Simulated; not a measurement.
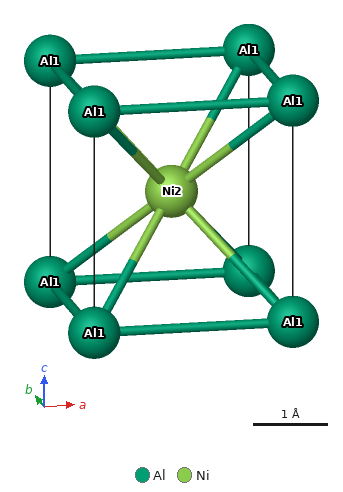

**Figure 1.** The structure as given in the input (ball-and-stick view of the cell of the calculation, seen slightly off an axis; atoms are numbered from 1 in the order of the input). Near neighbours in the crystal (not all of them lie inside the picture): Al has 4 Al at 2.75 Å and 8 Ni at 2.48 to 2.49 Å; Ni has 8 Al at 2.48 to 2.49 Å and 4 Ni at 2.75 Å.

## From AlNi to NiSb

System: AlNi (Cmmm, 2 atoms in the cell).
Method of run A: DFT PBEsol, scalar-relativistic, plane waves, PAW, spin-polarised.
System of run B: NiSb (P4/mmm, 2 atoms in the cell).

On run A: The structure derives from a Materials Project entry. On run B: The structure was made by swapping elements on the sites of another compound; it need not be a known phase. It belongs to a series of runs on one base structure; here: Al -> Sb on all its sites. Text and figures count atoms from 1; the logs count them from 0 in places.

**Input file, run A**
```yaml
crystal:
  lattice:
    - [1.938694, -1.95319015, 0.0]
    - [1.938694, 1.95319015, 0.0]
    - [0.0, 0.0, 3.0994300413]
  atoms:
    - { symbol: Al, position: [0.0, 0.0, 0.0] }
    - { symbol: Ni, position: [0.5, 0.5, 0.5], spin: 2.0 }
basis:
  ecutwfc: 420
kpoints:
  mp_grid: { grid: [6, 6, 6] }
hamiltonian:
  xc: pbesol
scf:
  occupations: { method: gaussian, width: 0.1 }
  lower_state_search: "off"
output:
  forces: true
  stress: true
  eigenvalues: true
  populations: true
magnetization:
  spin_polarized: true
```

Command:
```bash
dft run input.yaml --threads 1 --pin off --max-ram 2560MiB --backend cpu --events-out ev --progress --plain --runs-dir out
```

Hardware: 1 thread of Intel Xeon @ 2.50GHz (Skylake/Cascade Lake), 32 GiB of memory available, shared host.

**Output, shortened to warnings, some set-up lines, iterations and results (run A)**
```
WARN: the starting moments were not kept: the SCF closed with an absolute magnetisation of 7.5e-7 μB, where they sum to 2 μB in size (1 site). That is at most 0.1 of that sum. Measured as dr2_m measures the in/out step, that magnetisation stands 1.3e-13 eV from none, at or under the dr2_threshold of 1.0e-7 eV: it is no larger than a step whose dr2_m would equal this threshold. The system may hold …
Basis set: ecut = 420 eV, 475 PW (Γ), exchange–correlation on 40×40×48 points (8 copies of the dense FFT grid, shifted against one another)
Symmetry: 8 space group operations
k-points: 52 of 216
Initial density: superposition of atomic densities (chi_scale 0.1, normalization cell)
[...]
SCF iter   1: F=—  HF=-6330.505418 eV  |F-HF|=—  |Δ(HF+E_count)|=         —  Δρ=1.82e-1 (↑1.08e-1 ↓1.82e-1)  dr2=1.55e0  dr2_m=4.45e0  M=0.345 μB ∫|m|=0.540 μB  β_m=0.30  …
SCF iter   2: F=—  HF=-6330.376415 eV  |F-HF|=—  |Δ(HF+E_count)|=   1.29e-1  Δρ=1.36e-1 (↑1.36e-1 ↓1.21e-1)  dr2=2.38e-1  dr2_m=3.51e0  M=0.508 μB ∫|m|=0.710 μB  β_m=0.30  …
SCF iter   3: F=—  HF=-6330.508273 eV  |F-HF|=—  |Δ(HF+E_count)|=   1.32e-1  Δρ=1.16e-1 (↑9.77e-2 ↓1.16e-1)  dr2=2.06e-1  dr2_m=2.44e0  M=0.357 μB ∫|m|=0.555 μB  β_m=0.55  …
SCF iter   4: F=—  HF=-6334.579814 eV  |F-HF|=—  |Δ(HF+E_count)|=    4.07e0  Δρ=2.27e-1 (↑2.21e-1 ↓2.27e-1)  dr2=3.23e1  dr2_m=1.07e-2  M=0.345 μB ∫|m|=0.423 μB  β_m=0.31  …
SCF iter   5: F=—  HF=-6330.808939 eV  |F-HF|=—  |Δ(HF+E_count)|=    3.77e0  Δρ=2.40e-2 (↑2.19e-2 ↓2.40e-2)  dr2=4.85e-3  dr2_m=1.12e-1  M=0.049 μB ∫|m|=0.155 μB  β_m=0.45  …
SCF iter   6: F=—  HF=-6330.827082 eV  |F-HF|=—  |Δ(HF+E_count)|=   1.81e-2  Δρ=4.13e-3 (↑4.10e-3 ↓4.13e-3)  dr2=1.35e-3  dr2_m=3.41e-3  M=0.004 μB ∫|m|=0.045 μB  β_m=0.58  …
SCF iter   7: F=—  HF=-6330.828751 eV  |F-HF|=—  |Δ(HF+E_count)|=   1.67e-3  Δρ=1.59e-3 (↑8.69e-4 ↓1.59e-3)  dr2=2.62e-4  dr2_m=2.85e-4  M=-0.000 μB ∫|m|=0.014 μB  β_m=0.74  …
SCF iter   8: F=—  HF=-6330.828969 eV  |F-HF|=—  |Δ(HF+E_count)|=   2.18e-4  Δρ=1.90e-4 (↑1.18e-4 ↓1.90e-4)  dr2=9.29e-6  dr2_m=3.51e-6  M=-0.001 μB ∫|m|=0.001 μB  β_m=0.72  …
SCF iter   9: F=—  HF=-6330.828979 eV  |F-HF|=—  |Δ(HF+E_count)|=   9.73e-6  Δρ=7.99e-5 (↑6.28e-5 ↓7.99e-5)  dr2=2.18e-6  dr2_m=3.83e-7  M=-0.000 μB ∫|m|=0.000 μB  β_m=0.85  …
SCF iter  10: F=-6330.828979 eV  HF=-6330.828979 eV  |F-HF|=1.28e-9  |Δ(HF+E_count)|=   4.17e-7  Δρ=1.14e-5 (↑8.68e-6 ↓1.14e-5)  dr2=2.49e-8  dr2_m=1.57e-8  M=-0.000 μB …
SCF iter  11: F=-6330.828979 eV  HF=-6330.828979 eV  |F-HF|=3.03e-9  |Δ(HF+E_count)|=   2.05e-8  Δρ=2.52e-6 (↑2.34e-6 ↓2.52e-6)  dr2=3.40e-9  dr2_m=2.35e-10  M=-0.000 μB …
SCF iter  12: F=-6330.828979 eV  HF=-6330.828979 eV  |F-HF|=7.49e-10  |Δ(HF+E_count)|=  1.29e-10  Δρ=1.32e-6 (↑1.32e-6 ↓1.13e-6)  dr2=6.21e-10  dr2_m=3.56e-11  M=-0.000 μB …
SCF iter  13: F=-6330.828979 eV  HF=-6330.828979 eV  |F-HF|=6.55e-11  |Δ(HF+E_count)|=  1.11e-10  Δρ=3.78e-7 (↑3.78e-7 ↓3.31e-7)  dr2=5.74e-11  dr2_m=3.32e-12  M=-0.000 μB …
SCF 1 converged in 13 iterations: F = -6330.828979 eV  dr2 = 5.74e-11
SCF converged after 13 iterations
Magnetization: -0.0000 μB (10.5000 up, 10.5000 down)
Absolute magnetization: 0.0000 μB (∫|ρ↑−ρ↓|, with the PAW one-centre terms)
Spin contamination: 0.0000 ħ² per cell (⟨S²⟩ above its minimum at these occupations)
Per-site moments (μB) at R_I (Å): [(-1.663257361825976e-7, 1.0238106297805967), (-3.790683414681492e-9, 1.0238106297805967)]
Free energy (F): -6330.828979 eV
Harris-Foulkes:  -6330.828979 eV  (|F-HF|=6.55e-11)
Internal energy: -6330.824660 eV  (E = F + TS)
E sigma→0 (E₀):  -6330.826820 eV
Entropy (-TS):   -0.004320 eV (-2.160 meV/atom)
Fermi energy:    14.346024 eV
--- Per-component energies (eV) ---
  E_band       = -331.881857
  E_kinetic    = 312.028020
  E_local      = -4435.840269  (includes V_loc(G=0)·N_el)
  E_nonlocal   = 648.449655
  E_hartree    = 1908.505070
  E_xc         = -125.922451
  E_vxc        = -141.158578  (∫ρ·V_xc dr)
  E_paw        = -2052.541816  (= ΣΔE_a)
  E_vpaw       = -532.371990  (= ΣTr[D̂ρ^β])
  E_aug_tail   = 0.000507  (compensation charges beyond the density's cutoff)
  E_ewald      = -2585.719804
  E_core_change = 0.216428  (= ΣΔE_core)
  E_smearing   = -0.004320  (= −TS)
  E_closure    = -0.000000  (closes the sum)
  Σ components = -6330.828979   (vs F -6330.828979, Δ=0.00e0)
--- Forces (eV/Å), atoms counted from 1 ---
  atom   1  Al    -0.00000000     0.00000000     0.00000000
  atom   2  Ni     0.00000000    -0.00000000     0.00000000
  max |Σ_I F_I| component: 2.48e-29 eV/Å
--- Stress (GPa, compression-positive) ---
        2.548699      -0.000000      -0.000000
       -0.000000       0.722196       0.000000
       -0.000000       0.000000      -2.498656
  P = ⅓ Tr σ = 0.2574 GPa (2.574 kbar)
--- Löwdin populations: 2 sites ---
  site symbol       q [e]    m [muB]
     0     Al      3.2870    -0.0000
     1     Ni     17.5298     0.0000
  spilling = 0.008724 (of n_electrons = 21.000000)
```

The input of run B differs as follows (lines with − go, lines with + come):
```diff
-    - [1.938694, -1.95319015, 0.0]
-    - [1.938694, 1.95319015, 0.0]
-    - [0.0, 0.0, 3.0994300413]
+    - [2.1194084817, -2.119431236, 0.0]
+    - [2.1194084817, 2.119431236, 0.0]
+    - [0.0, 0.0, 3.0086404134]
-    - { symbol: Al, position: [0.0, 0.0, 0.0] }
+    - { symbol: Sb, position: [0.0, 0.0, 0.0] }
```

How does run B compare with run A?

The total energies belong to different systems, so their difference says nothing on which is more stable or more accurate. The pressure goes from 0.26 to 41.57 GPa. The volume per atom goes from 11.74 to 13.51 Å³. The number of SCF iterations is the same. The plane waves at Γ go from 475 to 515.

**Output, shortened to warnings, some set-up lines, iterations and results (run B)**
```
Warning: 8 symmetry operations that the atoms keep within the bar at which the run's group was sought (crystal.symmetry.tolerance 1.0e-5, or twice it) were not taken beside the 8 unitary ones that the detection took (of a slab, those that keep its plane). If the more symmetric cell is meant, write the vectors of crystal.lattice to more decimals, or, with the positions in fractional coordinates, …
WARN: the starting moments were not kept: the SCF closed with an absolute magnetisation of 5.1e-6 μB, where they sum to 2 μB in size (1 site). That is at most 0.1 of that sum. Measured as dr2_m measures the in/out step, that magnetisation stands 6.0e-11 eV from none, at or under the dr2_threshold of 1.0e-7 eV: it is no larger than a step whose dr2_m would equal this threshold. The system may hold …
Basis set: ecut = 420 eV, 515 PW (Γ), exchange–correlation on 48×48×48 points (8 copies of the dense FFT grid, shifted against one another)
Symmetry: 8 space group operations
k-points: 52 of 216
Initial density: superposition of atomic densities (chi_scale 0.1, normalization cell)
[...]
SCF iter   1: F=—  HF=-12212.544647 eV  |F-HF|=—  |Δ(HF+E_count)|=         —  Δρ=2.23e-1 (↑6.71e-2 ↓2.23e-1)  dr2=6.14e0  dr2_m=5.06e0  M=0.369 μB ∫|m|=0.406 μB  β_m=0.30  …
SCF iter   2: F=—  HF=-12211.861911 eV  |F-HF|=—  |Δ(HF+E_count)|=   6.83e-1  Δρ=1.35e-1 (↑1.35e-1 ↓1.25e-1)  dr2=3.69e-1  dr2_m=4.10e0  M=0.444 μB ∫|m|=0.592 μB  β_m=0.30  …
SCF iter   3: F=—  HF=-12211.915357 eV  |F-HF|=—  |Δ(HF+E_count)|=   5.34e-2  Δρ=9.70e-2 (↑9.70e-2 ↓9.60e-2)  dr2=1.06e-1  dr2_m=2.29e0  M=0.432 μB ∫|m|=0.518 μB  β_m=0.65  …
SCF iter   4: F=—  HF=-12212.284116 eV  |F-HF|=—  |Δ(HF+E_count)|=   3.69e-1  Δρ=5.13e-2 (↑5.13e-2 ↓1.39e-2)  dr2=7.40e-1  dr2_m=9.38e-2  M=0.181 μB ∫|m|=0.215 μB  β_m=0.59  …
SCF iter   5: F=—  HF=-12212.321691 eV  |F-HF|=—  |Δ(HF+E_count)|=   3.76e-2  Δρ=5.43e-2 (↑1.73e-2 ↓5.43e-2)  dr2=9.16e-1  dr2_m=8.98e-2  M=0.084 μB ∫|m|=0.124 μB  β_m=0.44  …
SCF iter   6: F=—  HF=-12212.224731 eV  |F-HF|=—  |Δ(HF+E_count)|=   9.70e-2  Δρ=2.34e-2 (↑6.74e-3 ↓2.34e-2)  dr2=1.65e-1  dr2_m=1.80e-2  M=0.070 μB ∫|m|=0.092 μB  β_m=0.58  …
SCF iter   7: F=—  HF=-12212.207142 eV  |F-HF|=—  |Δ(HF+E_count)|=   1.76e-2  Δρ=7.10e-3 (↑6.65e-4 ↓7.10e-3)  dr2=9.48e-3  dr2_m=3.12e-3  M=0.042 μB ∫|m|=0.052 μB  β_m=0.74  …
SCF iter   8: F=—  HF=-12212.206841 eV  |F-HF|=—  |Δ(HF+E_count)|=   3.01e-4  Δρ=1.03e-3 (↑7.02e-4 ↓1.03e-3)  dr2=1.96e-5  dr2_m=1.86e-4  M=0.012 μB ∫|m|=0.015 μB  β_m=0.87  …
SCF iter   9: F=—  HF=-12212.206918 eV  |F-HF|=—  |Δ(HF+E_count)|=   7.68e-5  Δρ=7.61e-5 (↑7.61e-5 ↓3.78e-5)  dr2=1.89e-7  dr2_m=7.60e-7  M=0.001 μB ∫|m|=0.001 μB  β_m=0.94  …
SCF iter  10: F=—  HF=-12212.206919 eV  |F-HF|=—  |Δ(HF+E_count)|=   8.89e-7  Δρ=3.95e-5 (↑3.95e-5 ↓5.44e-6)  dr2=2.76e-7  dr2_m=8.94e-8  M=-0.000 μB ∫|m|=0.000 μB  β_m=0.89  …
SCF iter  11: F=-12212.206919 eV  HF=-12212.206919 eV  |F-HF|=1.50e-8  |Δ(HF+E_count)|=   2.39e-8  Δρ=1.37e-5 (↑1.37e-5 ↓4.19e-6)  dr2=1.61e-8  dr2_m=1.91e-8  M=-0.000 μB …
SCF iter  12: F=-12212.206919 eV  HF=-12212.206919 eV  |F-HF|=5.46e-10  |Δ(HF+E_count)|=   2.54e-9  Δρ=2.94e-6 (↑2.94e-6 ↓1.21e-6)  dr2=8.11e-10  dr2_m=1.02e-9  M=-0.000 μB …
SCF iter  13: F=-12212.206919 eV  HF=-12212.206919 eV  |F-HF|=2.36e-11  |Δ(HF+E_count)|=  1.66e-10  Δρ=5.49e-7 (↑5.49e-7 ↓1.60e-7)  dr2=4.35e-11  dr2_m=2.90e-11  M=-0.000 μB …
SCF 1 converged in 13 iterations: F = -12212.206919 eV  dr2 = 4.35e-11
SCF converged after 13 iterations
Magnetization: -0.0000 μB (16.5000 up, 16.5000 down)
Absolute magnetization: 0.0000 μB (∫|ρ↑−ρ↓|, with the PAW one-centre terms)
Spin contamination: 0.0000 ħ² per cell (⟨S²⟩ above its minimum at these occupations)
Per-site moments (μB) at R_I (Å): [(-3.187455916850845e-7, 1.07209310235021), (-4.599262236919126e-6, 1.07209310235021)]
Free energy (F): -12212.206919 eV
Harris-Foulkes:  -12212.206919 eV  (|F-HF|=2.36e-11)
Internal energy: -12212.199179 eV  (E = F + TS)
E sigma→0 (E₀):  -12212.203049 eV
Entropy (-TS):   -0.007739 eV (-3.870 meV/atom)
Fermi energy:    20.756546 eV
--- Per-component energies (eV) ---
  E_band       = -267.728677
  E_kinetic    = 505.353718
  E_local      = -4707.697321  (includes V_loc(G=0)·N_el)
  E_nonlocal   = 1011.429669
  E_hartree    = 2084.689528
  E_xc         = -226.940488
  E_vxc        = -212.510725  (∫ρ·V_xc dr)
  E_paw        = -6103.675981  (= ΣΔE_a)
  E_vpaw       = -1033.683129  (= ΣTr[D̂ρ^β])
  E_aug_tail   = 0.000562  (compensation charges beyond the density's cutoff)
  E_ewald      = -4775.888011
  E_core_change = 0.529146  (= ΣΔE_core)
  E_smearing   = -0.007739  (= −TS)
  E_closure    = 0.000000  (closes the sum)
  Σ components = -12212.206919   (vs F -12212.206919, Δ=0.00e0)
--- Forces (eV/Å), atoms counted from 1 ---
  atom   1  Sb    -0.00000000     0.00000000     0.00000000
  atom   2  Ni     0.00000000     0.00000000     0.00000000
  max |Σ_I F_I| component: 7.89e-31 eV/Å
--- Stress (GPa, compression-positive) ---
       41.695841       0.000000       0.000000
        0.000000      41.694795       0.000000
        0.000000       0.000000      41.308116
  P = ⅓ Tr σ = 41.5663 GPa (415.663 kbar)
--- Löwdin populations: 2 sites ---
  site symbol       q [e]    m [muB]
     0     Sb     15.0356    -0.0000
     1     Ni     17.6573    -0.0000
  spilling = 0.009305 (of n_electrons = 33.000000)
```

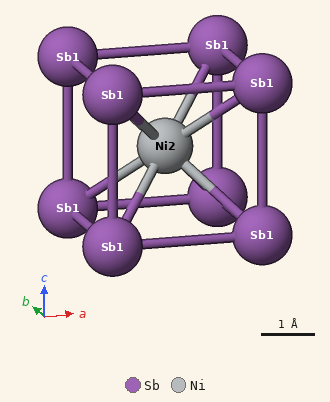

**Figure 2.** The input structure of run B (ball-and-stick view of the cell of the calculation, seen slightly off an axis; atoms are numbered from 1 in the order of the input).

**The two runs side by side**

```tsv
quantity	run A	run B
outcome	converged	converged
free energy per atom (eV)	−3165.4145	−6106.1035
energy per atom, smearing taken to zero (eV)	−3165.4134	−6106.1015
gap on the mesh (eV)	0.00	0.00
net moment of the cell (μB)	0.00	0.00
absolute moment of the cell (μB)	0.00	0.00
pressure (GPa)	0.26	41.57
volume per atom (Å³)	11.74	13.51
largest force (eV/Å)	0.000	0.000
SCF iterations	13	13
irreducible k-points	52	52
plane waves at Γ	475	515
wall time (shared host)	5.3 s	6.5 s
```

For run A: Warnings: starting moments were lost or changed. For run B: Warnings: near-symmetries of the structure were not used; starting moments were lost or changed. The cell is under a pressure of 42 GPa at this level, so it is not at its volume of zero pressure.
